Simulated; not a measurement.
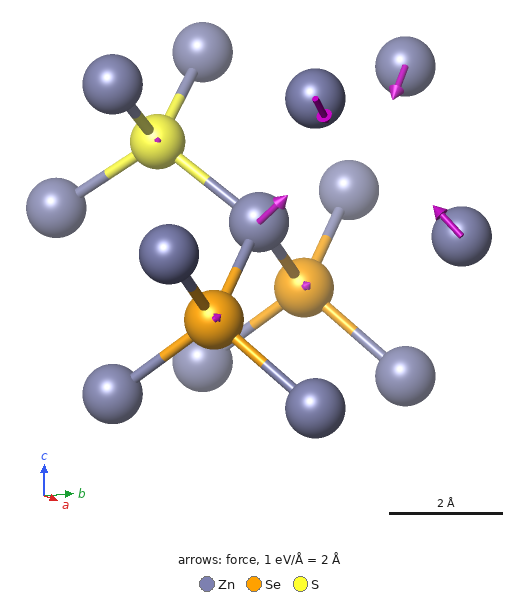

Starting geometry of a defect cell of composition Zn16Se8S7 with the computed forces as purple arrows. The picture is a ball-and-stick view of the atoms within 4.2 Å of the atom that moves most (axes of the conventional cell (2 times the calculation's cell) (origin shifted)), seen slightly off an axis. Lengths and directions refer to the drawn axes.

Case: S vacancy (site b), charge +0, atoms relaxed at the host's cell.

Method: DFT PBE, scalar-relativistic, plane waves, PAW.

Input file:
```yaml
crystal:
  lattice:
    - [0.0, -7.9005679319, 5.5866698068]
    - [-7.9005679319, 0.0, -5.5866698068]
    - [7.9005679319, 0.0, -5.5866698068]
  atoms:
    - { symbol: Zn, position: [0.5, 0.9934664236, 0.7434664236] }
    - { symbol: Zn, position: [0.0, 0.2434664236, 0.9934664236] }
    - { symbol: Zn, position: [0.5, 0.2434664236, 0.4934664236] }
    - { symbol: Zn, position: [0.5, 0.7434664236, 0.9934664236] }
    - { symbol: Zn, position: [0.0, 0.9934664236, 0.2434664236] }
    - { symbol: Zn, position: [0.0, 0.4934664236, 0.7434664236] }
    - { symbol: Zn, position: [0.5, 0.4934664236, 0.2434664236] }
    - { symbol: Zn, position: [0.0, 0.7434664236, 0.4934664236] }
    - { symbol: Zn, position: [0.25, 0.0065335764, 0.0065335764] }
    - { symbol: Zn, position: [0.75, 0.2565335764, 0.2565335764] }
    - { symbol: Zn, position: [0.25, 0.2565335764, 0.7565335764] }
    - { symbol: Zn, position: [0.25, 0.7565335764, 0.2565335764] }
    - { symbol: Zn, position: [0.75, 0.0065335764, 0.5065335764] }
    - { symbol: Zn, position: [0.75, 0.5065335764, 0.0065335764] }
    - { symbol: Zn, position: [0.25, 0.5065335764, 0.5065335764] }
    - { symbol: Zn, position: [0.75, 0.7565335764, 0.7565335764] }
    - { symbol: Se, position: [0.5, 0.25, 0.75] }
    - { symbol: Se, position: [0.0, 0.5, 0.0] }
    - { symbol: Se, position: [0.5, 0.5, 0.5] }
    - { symbol: Se, position: [0.5, 0.0, 0.0] }
    - { symbol: Se, position: [0.0, 0.25, 0.25] }
    - { symbol: Se, position: [0.0, 0.75, 0.75] }
    - { symbol: Se, position: [0.5, 0.75, 0.25] }
    - { symbol: Se, position: [0.0, 0.0, 0.5] }
    - { symbol: S, position: [0.75, 0.5, 0.25] }
    - { symbol: S, position: [0.25, 0.5, 0.75] }
    - { symbol: S, position: [0.25, 0.0, 0.25] }
    - { symbol: S, position: [0.75, 0.25, 0.5] }
    - { symbol: S, position: [0.75, 0.75, 1.0] }
    - { symbol: S, position: [0.25, 0.75, 0.5] }
    - { symbol: S, position: [0.75, 0.0, 0.75] }
  host:
    lattice:
      - [3.9502839659, 0.0, 0.0]
      - [0.0, 3.9502839659, 0.0]
      - [0.0, 0.0, 5.5866698068]
    atoms:
      - { symbol: Zn, position: [0.5, 0.0, 0.7630671528] }
      - { symbol: Zn, position: [0.0, 0.5, 0.2369328472] }
      - { symbol: Se, position: [0.0, 0.0, 0.5] }
      - { symbol: S, position: [0.5, 0.5, 0.0] }
basis:
  ecutwfc: 420
  xc_grid: 2
kpoints:
  mp_grid: { grid: [3, 3, 3], shift: [0.0, 0.0, 0.0] }
hamiltonian:
  xc: pbe
scf:
  occupations: { method: gaussian, width: 0.01 }
output:
  forces: true
  stress: false
  eigenvalues: true
  charged_corrections:
    defect_position: [0.25, 0.25, 1.0]
    epsilon: [[10.1236, 0.0, 0.0], [0.0, 10.1236, 0.0], [0.0, 0.0, 10.0898]]
relax:
  adjacent_minimum: "off"
  f_tol: 0.025
  max_steps: 45
```

Run as
```bash
dft run input.yaml --threads 4 --pin off --max-ram 8192MiB --backend cpu --events-out ev --progress --plain --runs-dir out
```

Question: What follows when this structure is relaxed?

Answer: It isn't relaxed: the largest force vector, on Zn atoms, is 0.39 eV/Å. The atoms end up moving mostly along the starting forces (cosine between the two patterns 0.93). The largest moves, 0.26 Å, are those of Zn2, Zn7, Zn9 and Zn11. Zn7 goes along [1 1 1]. By element the largest moves are Zn 0.26 Å, Se 0.07 Å, S 0.04 Å. The lattice vectors keep their values. Among the contacts that change: Zn7–S25 2.378 → 2.429 Å, Zn7–Se19 2.462 → 2.512 Å, Zn13–Se23 2.462 → 2.491 Å, Zn8–S25 2.378 → 2.402 Å. Among the angles between lasting bonds that change: Se19–Zn7–Se23 106.7° → 100.9°, Se19–Zn7–S25 109.4° → 103.8°, Zn7–Se19–Zn16 110.9° → 116.4°. Over 4 geometry steps the energy falls by 0.230 eV per cell of the calculation. Largest force component: 0.28 eV/Å at the start, 0.0044 eV/Å at the end. Cost: 3.8 min on 4 threads of Arm Neoverse V2, on a shared host, peak memory 3.2 GiB.
